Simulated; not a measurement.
## Two runs on SiO$_{2}$

System: SiO$_{2}$ (9 atoms in the cell).
Method of the first run: Kohn-Sham DFT of a periodic cell, PBE, built-in PAW, no spin polarisation.

The structure derives from a Materials Project entry. Text and figures count atoms from 1; the logs count them from 0 in places.

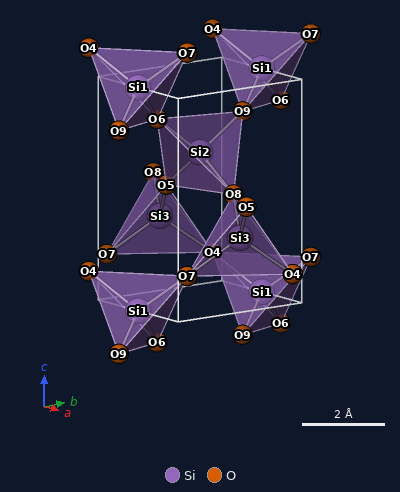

Figure 1. The structure (polyhedral view of the cell of the calculation, seen slightly off an axis; polyhedra are completed across the faces of the cell; atoms are numbered from 1 in the order of the input). An atom can appear more than once, as a periodic image.

### The input, the first run
```yaml
crystal:
  lattice:
    - [5.0605222284, 0.0, 0.0]
    - [-2.5302611142, 4.3825408062, 0.0]
    - [0.0, 0.0, 5.54135331]
  atoms:
    - { symbol: Si, position: [0.5, 0.0, 0.0] }
    - { symbol: Si, position: [0.5, 0.5, 0.6666666667] }
    - { symbol: Si, position: [0.0, 0.5, 0.3333333333] }
    - { symbol: O, position: [0.20860537, 0.79139463, 0.1666666667] }
    - { symbol: O, position: [0.20860537, 0.41721074, 0.5] }
    - { symbol: O, position: [0.41721074, 0.20860537, 0.8333333333] }
    - { symbol: O, position: [0.79139463, 0.20860537, 0.1666666667] }
    - { symbol: O, position: [0.79139463, 0.58278926, 0.5] }
    - { symbol: O, position: [0.58278926, 0.79139463, 0.8333333333] }
hamiltonian:
  xc: pbe
  pseudopotentials: { kind: paw }
kpoints:
  mp_grid: { grid: [3, 3, 2] }
scf:
  occupations: { method: fermi_dirac, width: 0.05 }
output:
  forces: true
  stress: true
  eigenvalues: true
```

Command:
```bash
dft run input.yaml --threads 4 --pin off --max-ram 11264MiB --backend cpu --events-out ev --progress --plain --runs-dir out
```

Hardware: 4 threads of Arm Neoverse V2, 24 GiB of memory available, shared host.

### Output, shortened to warnings, some set-up lines, iterations and results (the first run)
```
Basis set: ecut = 420 eV, 2449 PW (Γ), exchange–correlation on 72×72×80 points (8 copies of the dense FFT grid, shifted against one another)
Symmetry: 12 space group operations
k-points: 6 of 18
Initial density: superposition of atomic densities (neutral atoms: chi_scale 0, normalization atom), corrected by the library's trained network
[...]
SCF iter   1: F=—  HF=-5322.138095 eV  |F-HF|=—  |Δ(HF+E_count)|=         —  Δρ=1.65e-3  dr2=2.14e-3  ethr=1.77e-3  ⟨swp⟩=6.7  Hψ=1080  notcnv=0
SCF iter   2: F=—  HF=-5322.139696 eV  |F-HF|=—  |Δ(HF+E_count)|=   1.60e-3  Δρ=6.01e-4  dr2=1.83e-4  ethr=4.46e-6  ⟨swp⟩=2.3  Hψ=399  notcnv=0  defer=6
SCF iter   3: F=—  HF=-5322.140066 eV  |F-HF|=—  |Δ(HF+E_count)|=   3.70e-4  Δρ=2.56e-4  dr2=4.45e-5  ethr=3.80e-7  ⟨swp⟩=2.5  Hψ=321  notcnv=0  defer=3
SCF iter   4: F=—  HF=-5322.140119 eV  |F-HF|=—  |Δ(HF+E_count)|=   5.33e-5  Δρ=3.89e-5  dr2=1.78e-6  ethr=9.26e-8  ⟨swp⟩=2.2  Hψ=301  notcnv=0  defer=3
SCF iter   5: F=—  HF=-5322.140121 eV  |F-HF|=—  |Δ(HF+E_count)|=   1.92e-6  Δρ=7.69e-6  dr2=1.19e-7  ethr=3.71e-9  ⟨swp⟩=3.0  Hψ=378  notcnv=0  defer=3
SCF iter   6: F=-5322.140121 eV  HF=-5322.140121 eV  |F-HF|=6.27e-9  |Δ(HF+E_count)|=   1.48e-7  Δρ=1.63e-6  dr2=4.97e-9  ethr=2.08e-10  ⟨swp⟩=8.3  Hψ=826  notcnv=0
SCF 1 converged in 6 iterations: F = -5322.140121 eV  dr2 = 4.97e-9
SCF converged after 6 iterations
Free energy (F): -5322.140121 eV
Harris-Foulkes:  -5322.140121 eV  (|F-HF|=6.27e-9)
Internal energy: -5322.140121 eV  (E = F + TS)
E sigma→0 (E₀):  -5322.140121 eV
Fermi energy:    4.750118 eV
--- Per-component energies (eV) ---
  E_band       = -243.128271
  E_kinetic    = 1210.030107
  E_local      = -3181.890006  (includes V_loc(G=0)·N_el)
  E_nonlocal   = 361.109692
  E_hartree    = 1154.886822
  E_xc         = -612.915449
  E_vxc        = -711.427966  (∫ρ·V_xc dr)
  E_paw        = -2494.610001  (= ΣΔE_a)
  E_vpaw       = -230.739476  (= ΣTr[D̂ρ^β])
  E_aug_tail   = 0.015703  (compensation charges beyond the density's cutoff)
  E_ewald      = -1758.766989
  E_smearing   = -0.000000  (= −TS)
  E_closure    = 0.000000  (closes the sum)
  Σ components = -5322.140121   (vs F -5322.140121, Δ=0.00e0)
--- Forces (eV/Å), atoms counted from 1 ---
  atom   1  Si     0.00000000     0.00000000    -0.00000000
  atom   2  Si     0.00000000    -0.00000000     0.00000000
  atom   3  Si     0.00000000     0.00000000     0.00000000
  atom   4  O     -0.21444060     0.12380734     0.00000000
  atom   5  O      0.00000000    -0.24761468     0.00000000
  atom   6  O     -0.21444060    -0.12380734     0.00000000
  atom   7  O      0.21444060    -0.12380734    -0.00000000
  atom   8  O      0.00000000     0.24761468     0.00000000
  atom   9  O      0.21444060     0.12380734     0.00000000
  max |Σ_I F_I| component: 2.78e-17 eV/Å
--- Stress (GPa, compression-positive) ---
        5.010949       0.000000       0.000000
        0.000000       5.010949      -0.000000
       -0.000000      -0.000000       4.920931
  P = ⅓ Tr σ = 4.9809 GPa (49.809 kbar)
```

For the second run the input was changed thus:
```diff
-  mp_grid: { grid: [3, 3, 2] }
+  mp_grid: { grid: [6, 6, 5] }
+basis:
+  ecutwfc: "250 eV"
```

Predict how the results change.

The free energy of the second run is 1267.2 meV per atom higher, the joint effect of these numerical settings. The gap on the mesh goes from 5.72 to 5.54 eV. The pressure goes from 4.98 to 7.31 GPa. The largest force goes from 0.248 to 0.447 eV/Å. The number of SCF iterations is the same. The irreducible k-points go from 6 to 21. The plane waves at Γ go from 2449 to 1143.

### Output, shortened to warnings, some set-up lines, iterations and results (the second run)
```
Warning: basis.ecutwfc = 250 eV is below the records' recommended 420 eV, and the density's cutoff is lower with it unless basis.ecutrho_ratio is high enough to keep the records' density cutoff: compare with a run at a higher cutoff
Basis set: ecut = 250 eV, 1143 PW (Γ), exchange–correlation on 54×54×60 points (8 copies of the dense FFT grid, shifted against one another)
Symmetry: 12 space group operations
k-points: 21 of 180 (time reversal used)
Initial density: superposition of atomic densities (neutral atoms: chi_scale 0, normalization atom), corrected by the library's trained network
[...]
SCF iter   1: F=—  HF=-5310.988540 eV  |F-HF|=—  |Δ(HF+E_count)|=         —  Δρ=5.25e-2  dr2=1.06e0  ethr=1.77e-3  ⟨swp⟩=6.4  Hψ=3543  notcnv=0  defer=9
SCF iter   2: F=—  HF=-5310.703049 eV  |F-HF|=—  |Δ(HF+E_count)|=   2.85e-1  Δρ=1.75e-2  dr2=8.26e-2  ethr=1.77e-3  ⟨swp⟩=2.3  Hψ=1455  notcnv=0  defer=46
SCF iter   3: F=—  HF=-5310.727479 eV  |F-HF|=—  |Δ(HF+E_count)|=   2.44e-2  Δρ=8.46e-3  dr2=1.88e-2  ethr=1.72e-4  ⟨swp⟩=2.0  Hψ=790  notcnv=0  defer=25
SCF iter   4: F=—  HF=-5310.736092 eV  |F-HF|=—  |Δ(HF+E_count)|=   8.61e-3  Δρ=1.67e-4  dr2=1.40e-5  ethr=3.92e-5  ⟨swp⟩=3.0  Hψ=1287  notcnv=0  defer=25
SCF iter   5: F=—  HF=-5310.735498 eV  |F-HF|=—  |Δ(HF+E_count)|=   5.95e-4  Δρ=3.43e-5  dr2=1.26e-6  ethr=2.91e-8  ⟨swp⟩=2.0  Hψ=1016  notcnv=0  defer=25
SCF iter   6: F=-5310.735498 eV  HF=-5310.735498 eV  |F-HF|=4.21e-8  |Δ(HF+E_count)|=   8.04e-7  Δρ=7.33e-6  dr2=4.54e-8  ethr=2.08e-10  ⟨swp⟩=8.8  Hψ=3591  notcnv=0
SCF 1 converged in 6 iterations: F = -5310.735498 eV  dr2 = 4.54e-8
SCF converged after 6 iterations
Free energy (F): -5310.735498 eV
Harris-Foulkes:  -5310.735498 eV  (|F-HF|=4.21e-8)
Internal energy: -5310.735498 eV  (E = F + TS)
E sigma→0 (E₀):  -5310.735498 eV
Fermi energy:    4.700447 eV
--- Per-component energies (eV) ---
  E_band       = -247.122804
  E_kinetic    = 1253.359728
  E_local      = -3161.312844  (includes V_loc(G=0)·N_el)
  E_nonlocal   = 319.335140
  E_hartree    = 1142.732446
  E_xc         = -626.559627
  E_vxc        = -729.008647  (∫ρ·V_xc dr)
  E_paw        = -2479.609039  (= ΣΔE_a)
  E_vpaw       = -215.044335  (= ΣTr[D̂ρ^β])
  E_aug_tail   = 0.085686  (compensation charges beyond the density's cutoff)
  E_ewald      = -1758.766989
  E_smearing   = -0.000000  (= −TS)
  E_closure    = -0.000000  (closes the sum)
  Σ components = -5310.735498   (vs F -5310.735498, Δ=0.00e0)
--- Forces (eV/Å), atoms counted from 1 ---
  atom   1  Si     0.00000000     0.00000000     0.00000000
  atom   2  Si     0.00000000     0.00000000     0.00000000
  atom   3  Si     0.00000000     0.00000000     0.00000000
  atom   4  O     -0.38742766     0.22368146     0.00000000
  atom   5  O      0.00000000    -0.44736292    -0.00000000
  atom   6  O     -0.38742766    -0.22368146     0.00000000
  atom   7  O      0.38742766    -0.22368146     0.00000000
  atom   8  O      0.00000000     0.44736292     0.00000000
  atom   9  O      0.38742766     0.22368146    -0.00000000
  max |Σ_I F_I| component: 5.55e-17 eV/Å
--- Stress (GPa, compression-positive) ---
        7.296507       0.000000       0.000000
        0.000000       7.296507       0.000000
        0.000000       0.000000       7.324136
  P = ⅓ Tr σ = 7.3057 GPa (73.057 kbar)
```

### The two runs side by side

| quantity | the first run | the second run |
| --- | --- | --- |
| outcome | converged | converged |
| free energy per atom (eV) | −591.3489 | −590.0817 |
| gap on the mesh (eV) | 5.72 | 5.54 |
| pressure (GPa) | 4.98 | 7.31 |
| largest force (eV/Å) | 0.248 | 0.447 |
| SCF iterations | 6 | 6 |
| irreducible k-points | 6 | 21 |
| plane waves at Γ | 2449 | 1143 |
| wall time (shared host) | 0.59 s | 0.88 s |

For the second run: Warnings: the cutoff is below the recommended one.
